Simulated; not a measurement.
# YScO₃: what the fields show

Input

```
crystal:
  lattice:
    - [3.5905899331, 0.0, 0.0]
    - [-1.7952949665, 3.1095420966, 0.0]
    - [0.0, 0.0, 12.444239]
  atoms:
    - { symbol: "Y", position: [0.0, 0.0, 0.5] }
    - { symbol: "Y", position: [0.0, 0.0, 0.0] }
    - { symbol: Sc, position: [0.66666667, 0.33333333, 0.75] }
    - { symbol: Sc, position: [0.33333333, 0.66666667, 0.25] }
    - { symbol: O, position: [0.66666667, 0.33333333, 0.583093] }
    - { symbol: O, position: [0.66666667, 0.33333333, 0.916907] }
    - { symbol: O, position: [0.0, 0.0, 0.75] }
    - { symbol: O, position: [0.0, 0.0, 0.25] }
    - { symbol: O, position: [0.33333333, 0.66666667, 0.416907] }
    - { symbol: O, position: [0.33333333, 0.66666667, 0.083093] }
kpoints:
  mp_grid: { grid: [6, 6, 2] }
hamiltonian:
  xc: pbesol
scf:
  occupations: { method: fermi_dirac, width: 0.03 }
relax:
  f_tol: 0.01
  cell: {}
  max_steps: 120
output:
  write_density: true
  write_potential: true
  elf: true
  volumetric_format: npy
```

Run with:

```sh
dft run input.yaml --threads 4 --pin off --max-ram 4608MiB --backend cpu --events-out ev --progress --plain --runs-dir out
```

Below, planes, directions and counts refer to the conventional cell (a = 3.55 Å, b = 3.55 Å, c = 12.19 Å, α = 90.00°, β = 90.00°, γ = 120.00°).

The fields are those of the run's last geometry, not of the input's.

Space group P6₃/mmc; a structure from a database of computed crystals, not necessarily the ambient phase; started from the database structure prototype, which need not be the ambient phase.

Level of theory: DFT, PBEsol, plane waves, PAW.

Core electrons are frozen (PAW), and the valence fields are smoothed inside the atomic spheres.

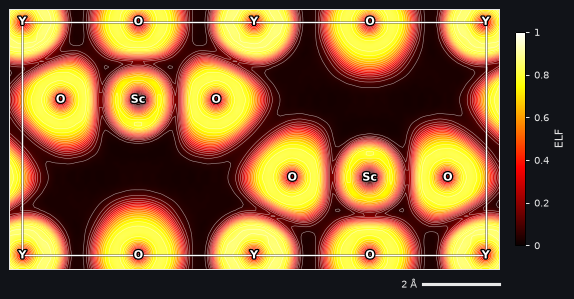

Figure 1. ELF on the (110) plane of the conventional cell.

**Read the bonding off the picture.**

- The section cuts through Y, Sc and O sites.
- Sc–O (2.05 Å): the ELF peaks at about 0.85 in the valence shell of O, 0.6 Å from its nucleus, and drops to about 0.15 between the two atoms (no localised pair shows between them).
- Y–O (2.28 Å): the ELF peaks at about 0.80 in the valence shell of O, 0.6 Å from its nucleus, and drops to about 0.15 between the two atoms; an ionic contact with no shared pair.
- The features right at Y and Sc lie inside the PAW spheres, where the map follows smoothed inner orbitals and isn't to be read closely.

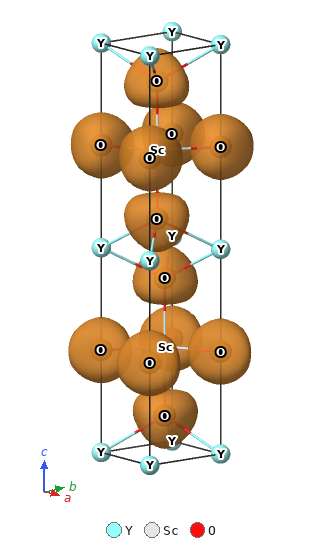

Figure 2. Isosurface of the ELF at 0.65 (orange), seen slightly off an axis. Core shells and regions of very low density are left out. Sticks mark near contacts.

**What do the ELF domains correspond to?**

At this value the surface marks out six regions wrapped around O (the valence shell of each), counted in one cell of 10 atoms. Regions shared between cells count once.

**Metal or insulator at this level of theory?**

It is gapped, with a Kohn–Sham gap of 3.2 eV on the k-point mesh (the band edges may lie off the mesh, which would make the gap smaller).

The PBEsol relaxation behind this (10 atoms in its input) took 15 s of wall time on 4 threads of Arm Neoverse V1, with a peak memory of 0.56 GiB. The host was shared with other jobs. The program was a development build.
